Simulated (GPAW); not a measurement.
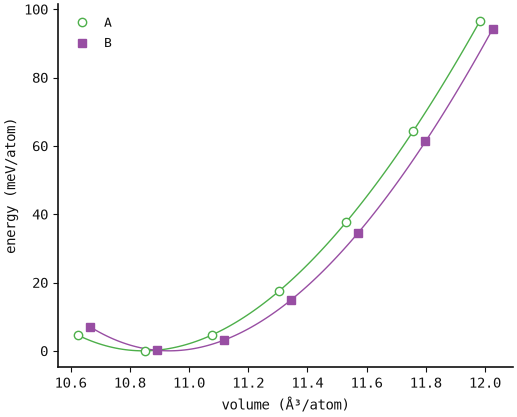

The figure compares two calculations of the energy against volume, each curve from its own zero. The first is for Co₃Mo, space group Pm-3m (No. 221).

The cell holds 4 atoms.

How it was computed, with GPAW 26.7.0: PAW DFT in plane waves, on a grid or in atomic orbitals, collinear spins; energies at scaled volumes of the given cell, shape and fractions fixed, counted from the fit's minimum, third-order Birch-Murnaghan fit. Level: LDA, collinear spin.

- k mesh: 6×6×6
- occupations: Fermi–Dirac
- smearing width: 0.05 eV
- potentials: GPAW PAW data sets (gpaw data 1.2.1)
- wave cutoff: 600 eV
- program settings: basis pw

In the second, Mo is replaced by W on all its sites, which gives Co₃W in the same structure.

Question: Which of A and B is the second calculation, and what did the change do?

Answer: B. The equilibrium volume rises from 10.85 to 10.93 Å³/atom (+0.7 %) and the bulk modulus rises from 313 to 330 GPa (+5.4 %).

V0 and the bulk modulus come from third-order Birch–Murnaghan fits.

Of two timed runs behind this (LDA equation of state; inputs of 4 atoms), the shorter took 7.9 min of wall time and the longer 11 min, on one thread of Arm Neoverse V1 or Arm Neoverse V2. The hosts were shared with other jobs.
